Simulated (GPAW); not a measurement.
# BaF2 (Frankdicksonite) (Fm-3m) in GPAW: convergence with bands over the usual count

Aim: find how far bands over the usual count must go before the results for BaF2 (Frankdicksonite) settle, at PBEsol. This setting moves, with any that are tied to it; all else stays.

Everything below comes from runs of GPAW 26.7.0. Logs are shortened: lines on timing, memory, paths and dates and some standing lists are left out, and cuts for length are marked. The log counts tension as positive stress, the text compression.

## Step 1: The structure

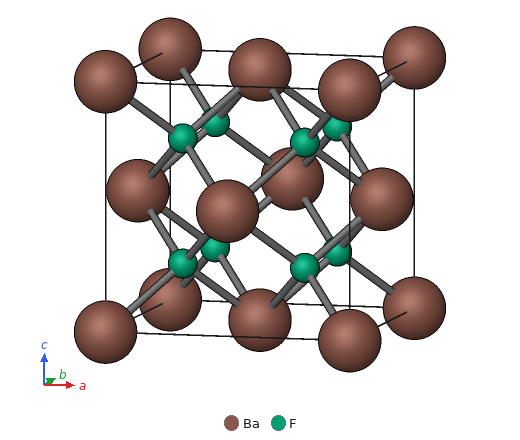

The structure, seen slightly off an axis (barium brown, fluorine teal).

## Step 2: With bands over the usual count 0.72

run.py

```python
from ase import Atoms
from ase.dft.bandgap import bandgap
from ase.io import write
from ase.units import GPa
from gpaw import GPAW, PW, setup_paths

setup_paths.insert(0, '.')

atoms = Atoms(['Ba', 'F', 'F'],
              cell=[[0.0, 3.10005, 3.10005],
                    [3.10005, 0.0, 3.10005],
                    [3.10005, 3.10005, 0.0]],
              scaled_positions=[[0.0, 0.0, 0.0],
                                [0.75, 0.75, 0.75],
                                [0.25, 0.25, 0.25]],
              pbc=True)

calc = GPAW(mode=PW(800),
            xc='PBEsol',
            kpts={'size': (6, 6, 6), 'gamma': True},
            occupations={'name': 'fermi-dirac', 'width': 0.05},
            nbands=16,
            convergence={'density': 1e-05, 'energy': 1e-05},
            maxiter=100,
            txt='gpaw.txt')
atoms.calc = calc
energy = atoms.get_potential_energy()
forces = atoms.get_forces()
stress = atoms.get_stress()
calc.write('gs.gpw')
write('result.traj', atoms)
print(f'Energy: {energy:.6f} eV')
print('Forces (eV/A):')
print(forces.round(4))
print('Stress (GPa):', (stress / GPa).round(3))
print('Fermi level:', round(calc.get_fermi_level(), 4), 'eV')
print(f'Gap: {bandgap(calc)[0]:.4f} eV, direct: {bandgap(calc, direct=True)[0]:.4f} eV')
```

Potentials or basis: PAW data sets generated in the run's folder for this functional, pw.

Command:

```sh
> gpaw-setup -f PBEsol Ba F
> OMP_NUM_THREADS=1 python run.py
```

gpaw.txt:

```text
__  _  _
 | _ |_)|_||  |
 |__||  | ||/\| - 26.7.0

Input parameters:
  mode=PW(ecut=800.0),
  convergence={'density': 1e-05, 'energy': 1e-05},
  kpts=MonkhorstPack(size=(6, 6, 6), gamma=True),
  maxiter=100,
  nbands=16,
  occupations=Occupations(name='fermi-dirac', width=0.05),
  xc=XC(name='PBEsol')

Diagonalizing LCAO Hamiltonian
Converting LCAO to pw mode

                     F

            F

       Ba

Atoms  # Å, Bohr magnetons
|   | symbol |        x |        y |        z |    initial magnetic moments |
|---|--------|----------|----------|----------|-----------------------------|
| 0 |     Ba | 0.000000 | 0.000000 | 0.000000 | ( 0.0000,  0.0000,  0.0000) |
| 1 |      F | 4.650075 | 4.650075 | 4.650075 | ( 0.0000,  0.0000,  0.0000) |
| 2 |      F | 1.550025 | 1.550025 | 1.550025 | ( 0.0000,  0.0000,  0.0000) |

Unit cell  # Å
| periodic |        x |        y |        z |  lengths |    angles |
|----------|----------|----------|----------|----------|-----------|
|      yes | 0.000000 | 3.100050 | 3.100050 | 4.384133 | 60.000000 |
|      yes | 3.100050 | 0.000000 | 3.100050 | 4.384133 | 60.000000 |
|      yes | 3.100050 | 3.100050 | 0.000000 | 4.384133 | 60.000000 |

Number of symmetries: 48
Symmetry operations  # r_c * U_cc + t_c -> r_c
|    | kind |            matrix            |
|----|------|------------------------------|
|  0 |  σ   |  1, 0, 0,  1, 0,-1,  1,-1, 0 |
|  1 |  C2  |  1, 0, 0,  1,-1, 0,  1, 0,-1 |
|  2 |  E   |  1, 0, 0,  0, 1, 0,  0, 0, 1 |
|  3 |  σ   |  1, 0, 0,  0, 0, 1,  0, 1, 0 |
|  4 |  C4  |  1, 0,-1,  1, 0, 0,  1,-1, 0 |
|  5 |  S6  |  1, 0,-1,  1,-1, 0,  1, 0, 0 |
|  6 |  σ   |  1, 0,-1,  0, 1,-1,  0, 0,-1 |
|  7 |  C3  |  1, 0,-1,  0, 0,-1,  0, 1,-1 |
|  8 |  S6  |  1,-1, 0,  1, 0, 0,  1, 0,-1 |
|  9 |  C4  |  1,-1, 0,  1, 0,-1,  1, 0, 0 |
| 10 |  C3  |  1,-1, 0,  0,-1, 1,  0,-1, 0 |
| 11 |  σ   |  1,-1, 0,  0,-1, 0,  0,-1, 1 |
| 12 |  σ   |  0, 1, 0,  1, 0, 0,  0, 0, 1 |
| 13 |  C4  |  0, 1, 0,  0, 1,-1, -1, 1, 0 |
| 14 |  C3  |  0, 1, 0,  0, 0, 1,  1, 0, 0 |
| 15 |  S6  |  0, 1, 0, -1, 1, 0,  0, 1,-1 |
| 16 |  C2  |  0, 1,-1,  1, 0,-1,  0, 0,-1 |
| 17 |  σ   |  0, 1,-1,  0, 1, 0, -1, 1, 0 |
| 18 |  S4  |  0, 1,-1,  0, 0,-1,  1, 0,-1 |
| 19 |  C4  |  0, 1,-1, -1, 1, 0,  0, 1, 0 |
| 20 |  C3  |  0, 0, 1,  1, 0, 0,  0, 1, 0 |
| 21 |  σ   |  0, 0, 1,  0, 1, 0,  1, 0, 0 |
| 22 |  S6  |  0, 0, 1,  0,-1, 1, -1, 0, 1 |
| 23 |  C4  |  0, 0, 1, -1, 0, 1,  0,-1, 1 |
| 24 |  S4  |  0, 0,-1,  1, 0,-1,  0, 1,-1 |
| 25 |  C3  |  0, 0,-1,  0, 1,-1,  1, 0,-1 |
| 26 |  C2  |  0, 0,-1,  0,-1, 0, -1, 0, 0 |
| 27 |  S6  |  0, 0,-1, -1, 0, 0,  0,-1, 0 |
| 28 |  S4  |  0,-1, 1,  1,-1, 0,  0,-1, 0 |
| 29 |  C4  |  0,-1, 1,  0, 0, 1, -1, 0, 1 |
| 30 |  C2  |  0,-1, 1,  0,-1, 0,  1,-1, 0 |
| 31 |  σ   |  0,-1, 1, -1, 0, 1,  0, 0, 1 |
| 32 |  C3  |  0,-1, 0,  1,-1, 0,  0,-1, 1 |
| 33 |  S6  |  0,-1, 0,  0, 0,-1, -1, 0, 0 |
| 34 |  S4  |  0,-1, 0,  0,-1, 1,  1,-1, 0 |
| 35 |  C2  |  0,-1, 0, -1, 0, 0,  0, 0,-1 |
| 36 |  C2  | -1, 1, 0,  0, 1, 0,  0, 1,-1 |
| 37 |  S6  | -1, 1, 0,  0, 1,-1,  0, 1, 0 |
| 38 |  S4  | -1, 1, 0, -1, 0, 1, -1, 0, 0 |
| 39 |  C3  | -1, 1, 0, -1, 0, 0, -1, 0, 1 |
| 40 |  S6  | -1, 0, 1,  0, 0, 1,  0,-1, 1 |
| 41 |  C2  | -1, 0, 1,  0,-1, 1,  0, 0, 1 |
| 42 |  C3  | -1, 0, 1, -1, 1, 0, -1, 0, 0 |
| 43 |  S4  | -1, 0, 1, -1, 0, 0, -1, 1, 0 |
| 44 |  C2  | -1, 0, 0,  0, 0,-1,  0,-1, 0 |
| 45 |  i   | -1, 0, 0,  0,-1, 0,  0, 0,-1 |
| 46 |  σ   | -1, 0, 0, -1, 1, 0, -1, 0, 1 |
| 47 |  C2  | -1, 0, 0, -1, 0, 1, -1, 1, 0 |

BZ-sampling:
  Number of BZ points: 216
  Number of IBZ points: 16

  Monkhorst-Pack size: [6, 6, 6]
  Monkhorst-Pack shift: [0.08333333333333333, 0.08333333333333333, 0.08333333333333333]

K-points  # in reciprocal-cell coordinates
|     |                                coordinates |     weight |
|-----|--------------------------------------------|------------|
|   0 | (  0.00000000,   0.00000000,   0.00000000) | 0.00462963 |
|   1 | (  0.16666667,   0.16666667,   0.00000000) | 0.02777778 |
|   2 | (  0.16666667,   0.16666667,   0.16666667) | 0.03703704 |
|   3 | (  0.33333333,   0.16666667,   0.16666667) | 0.05555556 |
|   4 | (  0.33333333,   0.33333333,  -0.33333333) | 0.05555556 |
|   5 | (  0.33333333,   0.33333333,   0.00000000) | 0.02777778 |
|   6 | (  0.33333333,   0.33333333,   0.16666667) | 0.11111111 |
|   7 | (  0.33333333,   0.33333333,   0.33333333) | 0.03703704 |
|   8 | (  0.50000000,   0.33333333,  -0.33333333) | 0.11111111 |
|   9 | (  0.50000000,   0.33333333,  -0.16666667) | 0.05555556 |
| ... |                                            |            |
|  15 | (  0.50000000,   0.50000000,   0.50000000) | 0.01851852 |

Plane wave coefficients: 3119
Cutoff: 800.0 eV

Spin-components: 1 (collinear spins)
Bands:           16
Projectors:      16
Spin-degeneracy: 2
Datatype:        complex128

Parallelization:
  kpt:    1
  domain: 1
  band:   1

Density:
  Valence electrons: 24.0
  Components: 1
  Grid points: [30 30 30]
  Charge: 0.0  # |e|

Potential:
  Grid points: [30 30 30]

species:
  Ba:
    name:    Barium
    Z:       56.0
    valence: 10
    core:    46
    charge:  0.0  # [|e|]
    compensation charges:
      type: gauss
      rc: 0.37  # [Å]
      lmax: 2
    cutoffs:
      filter: 2.06  # [Å]
      core: 2.33  # [Å]
    projectors
    | kind |    occ | energy [eV] | rcut [Å] |
    |------|--------|-------------|----------|
    |   5s |  2.000 |     -33.673 |    1.164 |
    |   6s |  2.000 |      -3.245 |    1.164 |
    |   5p |  6.000 |     -18.749 |    1.164 |
    |    p |        |       0.000 |    1.164 |
    |    d |        |       0.000 |    1.164 |
    |    d |        |      27.211 |    1.164 |

    Using partial waves for Ba as LCAO basis

  F:
    name:    Fluorine
    Z:       9.0
    valence: 7
    core:    2
    charge:  0.0  # [|e|]
    compensation charges:
      type: gauss
      rc: 0.20  # [Å]
      lmax: 2
    cutoffs:
      filter: 1.14  # [Å]
      core: 0.74  # [Å]
    projectors
    | kind |    occ | energy [eV] | rcut [Å] |
    |------|--------|-------------|----------|
    |   2s |  2.000 |     -29.719 |    0.635 |
    |   2p |  5.000 |     -11.050 |    0.635 |
    |    s |        |      -2.507 |    0.635 |
    |    p |        |      16.162 |    0.635 |
    |    d |        |       0.000 |    0.635 |

    Using partial waves for F as LCAO basis

Reference energy: -226602.754317  # eV

eigensolver:
  PPCG
  Converge bands: occupied
  niter=2

density mixing:
  MSR1-Mixer
  Pratt-step length: 0.05
  Maximum mixing coefficient: 0.75
  Old densities: 10
  SVD Regularization: 0.005
  Good broyden scale: 1.0
  Trust region scale: 1.0
  Backstep threshold: 4.0
  History deletion threshold: 6.0
  Fourier metric: weight=20.0, sigma=0.015

occupation numbers:
  Fermi-Dirac:
    width: 0.0500  # eV

poisson solver:
  ecut: 6400.0  # eV

xc functional:
  name: PBEsol with 2 nearest neighbor stencil

convergence criteria:
- Maximum integral of absolute [dens]ity change: 1e-05 electrons / valence electron
- Maximum [total energy] change in last 3 cyles: 1e-05 eV / valence electron
- Maximum integral of absolute [eigenst]ate change: 4e-08 eV^2 / valence electron
maximum number of iterations: 100

SCF iterations
|iter     | |      energy | eigst |  dens |
|---------|-|-------------|-------|-------|
|iter:   1| |  -18.372136 | -0.33 |       |
|iter:   2| |  -18.154835 | -1.88 | -1.13 |
|iter:   3| |  -17.542631 | -0.36 | -1.17 |
|iter:   4| |  -17.548175 | -2.26 | -1.54 |
|iter:   5| |  -17.563935 | -3.14 | -1.85 |
|iter:   6| |  -17.564583 | -4.22 | -2.75 |
|iter:   7| |  -17.564649 | -5.63 | -3.28 |
|iter:   8| |  -17.564652c| -6.95 | -3.95 |
|iter:   9| |  -17.564652c| -8.00c| -4.80 |
|iter:  10| |  -17.564652c| -8.10c| -5.22c|

Converged in 10 steps
Energy contributions relative to reference atoms: (reference = -226602.754317)

Energy contributions:
  Kinetic:          17.778731
  Coulomb:         -17.166813
  Zero:              0.128247
  External:          0.000000
  Xc:              -18.304817
  Entropy:          -0.000000
  Spinorbit:         0.000000
  ----------------------------
  Free energy:     -17.564652
  Extrapolated:    -17.564652

dipole moment: (-37.458196, -37.458196, -37.458196)  # |e|*Ang

Fermi level: 3.938
Eigenvalues  # (at kpt = [0.000, 0.000, 0.000])
| band index |      eig [eV] | occ [0-2] |
|------------|---------------|-----------|
|          0 |       -21.306 |     2.000 |
|        ... |               |           |
|          4 |        -6.163 |     2.000 |
|          5 |        -6.163 |     2.000 |
|          6 |         0.202 |     2.000 |
|          7 |         0.202 |     2.000 |
|          8 |         0.202 |     2.000 |
|          9 |         1.642 |     2.000 |
|         10 |         1.642 |     2.000 |
|         11 |         1.642 |     2.000 |
|         12 |         8.377 |     0.000 |
|         13 |        10.862 |     0.000 |
|         14 |        11.145 |     0.000 |
|         15 |        13.080 |     0.000 |

Gap: 6.666 eV
Transition (v -> c):
  (s=0, k=3, n=11, [0.33, 0.17, 0.17]) -> (s=0, k=0, n=12, [0.00, 0.00, 0.00])
Direct/indirect transitions are different
Direct gap: 6.736 eV
Transition at: (s=0, k=0, n=11, [0.00, 0.00, 0.00])

Forces  # eV/Ang
|        x |        y |       z |
|----------|----------|---------|
|  0.00000 |  0.00000 | 0.00000 |  # Ba   0
| -0.00000 |  0.00000 | 0.00000 |  # F    1
| -0.00000 | -0.00000 | 0.00000 |  # F    2

Stress tensor  # eV/Ang^3
|         x |         y |        z |
|-----------|-----------|----------|
|  0.012298 | -0.000000 | 0.000000 |
| -0.000000 |  0.012298 | 0.000000 |
|  0.000000 |  0.000000 | 0.012298 |

# Writing to gs.gpw (mode='')
```

Run time: 23 s. Hardware: 1 thread of Arm Neoverse V1, shared host; peak memory 0.18 GiB.

Results:

- Free energy: -17.5647 eV
- Pressure: -2.0 GPa
- Band gap on the k mesh: 6.67 eV, indirect (least direct gap 6.74 eV)

## Step 3: With bands over the usual count 0.8

run.py, as its differences from that of step 2:

```diff
@@ -21,3 +21,3 @@
             occupations={'name': 'fermi-dirac', 'width': 0.05},
-            nbands=16,
+            nbands=18,
             convergence={'density': 1e-05, 'energy': 1e-05},
```

Potentials or basis: PAW data sets generated in the run's folder for this functional, pw.

Command:

```sh
> gpaw-setup -f PBEsol Ba F
> OMP_NUM_THREADS=1 python run.py
```

It took 24 s on 1 thread of Arm Neoverse V1, shared host; peak memory 0.18 GiB.

Results (log left out):

| Item | Value |
| --- | --- |
| Free energy | -17.5647 eV |
| Pressure | -2.0 GPa |
| Band gap on the k mesh | 6.67 eV, indirect (least direct gap 6.74 eV) |

## Step 4: With bands over the usual count 0.9

run.py, as its differences from that of step 3:

```diff
@@ -21,3 +21,3 @@
             occupations={'name': 'fermi-dirac', 'width': 0.05},
-            nbands=18,
+            nbands=20,
             convergence={'density': 1e-05, 'energy': 1e-05},
```

Command:

```sh
> gpaw-setup -f PBEsol Ba F
> OMP_NUM_THREADS=1 python run.py
```

It took 26 s on 1 thread of Arm Neoverse V1, shared host; peak memory 0.18 GiB.

Results (log left out):

* Free energy: -17.5647 eV
* Pressure: -2.0 GPa
* Band gap on the k mesh: 6.67 eV, indirect (least direct gap 6.74 eV)

## Step 5: With bands over the usual count 1

run.py, as its differences from that of step 4:

```diff
@@ -21,3 +21,3 @@
             occupations={'name': 'fermi-dirac', 'width': 0.05},
-            nbands=20,
+            nbands=22,
             convergence={'density': 1e-05, 'energy': 1e-05},
```

Command:

```sh
> gpaw-setup -f PBEsol Ba F
> OMP_NUM_THREADS=1 python run.py
```

Wall time 28 s (1 thread of Arm Neoverse V1, shared host); peak memory 0.18 GiB.

Results (log left out):

* Free energy: -17.5647 eV
* Pressure: -2.0 GPa
* Band gap on the k mesh: 6.67 eV, indirect (least direct gap 6.74 eV)

## Step 6: With bands over the usual count 1.3

run.py, as its differences from that of step 5:

```diff
@@ -21,3 +21,3 @@
             occupations={'name': 'fermi-dirac', 'width': 0.05},
-            nbands=22,
+            nbands=29,
             convergence={'density': 1e-05, 'energy': 1e-05},
```

Potentials or basis: PAW data sets generated in the run's folder for this functional, pw.

Command:

```sh
> gpaw-setup -f PBEsol Ba F
> OMP_NUM_THREADS=1 python run.py
```

Run time: 35 s. Hardware: 1 thread of Arm Neoverse V1, shared host; peak memory 0.19 GiB.

It converged, with:

```yaml
Free_energy: -17.5647 eV
Pressure: -2.0 GPa
Band_gap_on_the_k_mesh: 6.67 eV, indirect (least direct gap 6.74 eV)
```

## Step 7: With bands over the usual count 1.7

run.py, as its differences from that of step 6:

```diff
@@ -21,3 +21,3 @@
             occupations={'name': 'fermi-dirac', 'width': 0.05},
-            nbands=29,
+            nbands=38,
             convergence={'density': 1e-05, 'energy': 1e-05},
```

Command:

```sh
> gpaw-setup -f PBEsol Ba F
> OMP_NUM_THREADS=1 python run.py
```

It took 45 s on 1 thread of Arm Neoverse V1, shared host; peak memory 0.2 GiB.

Results (log left out):

```yaml
Free_energy: -17.5647 eV
Pressure: -2.0 GPa
Band_gap_on_the_k_mesh: 6.67 eV, indirect (least direct gap 6.74 eV)
```

## Step 8: With bands over the usual count 2.5

run.py, as its differences from that of step 7:

```diff
@@ -21,3 +21,3 @@
             occupations={'name': 'fermi-dirac', 'width': 0.05},
-            nbands=38,
+            nbands=55,
             convergence={'density': 1e-05, 'energy': 1e-05},
```

Command:

```sh
> gpaw-setup -f PBEsol Ba F
> OMP_NUM_THREADS=1 python run.py
```

Wall time 70 s (1 thread of Arm Neoverse V1, shared host); peak memory 0.21 GiB.

It converged, with:

```
Free energy            : -17.5647 eV
Pressure               : -2.0 GPa
Band gap on the k mesh : 6.67 eV, indirect (least direct gap 6.74 eV)
```

## Step 9: The series at a glance

```tsv
bands over the usual count	energy less the tightest run, at zero smearing (meV/atom)	SCF cycles	CPU time (s)	peak memory (GiB)
0.72	0.00	10	23	0.18
0.8	0.00	10	24	0.18
0.9	0.00	10	26	0.18
1	0.00	10	28	0.18
1.3	0.00	10	35	0.19
1.7	0.00	10	45	0.2
2.5	0.00	11	70	0.21
```

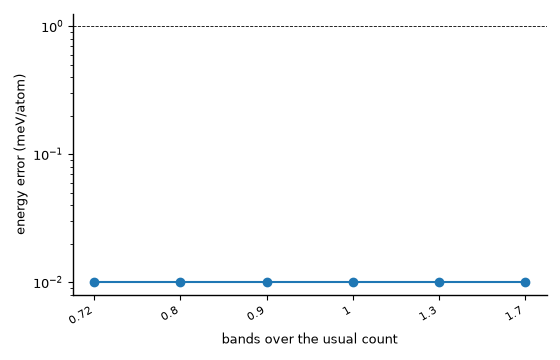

Size of the energy error against the tightest run, which is left out; errors under 0.01 meV/atom are drawn at 0.01, and the dashed line marks 1 meV/atom.

Against the tightest run, the energy stays within 1 meV/atom from 0.72 on. The tightest run that finished is the yardstick and may itself not be fully converged.

Caveats: spin-orbit coupling is left out, which moves the levels of the heavy elements.
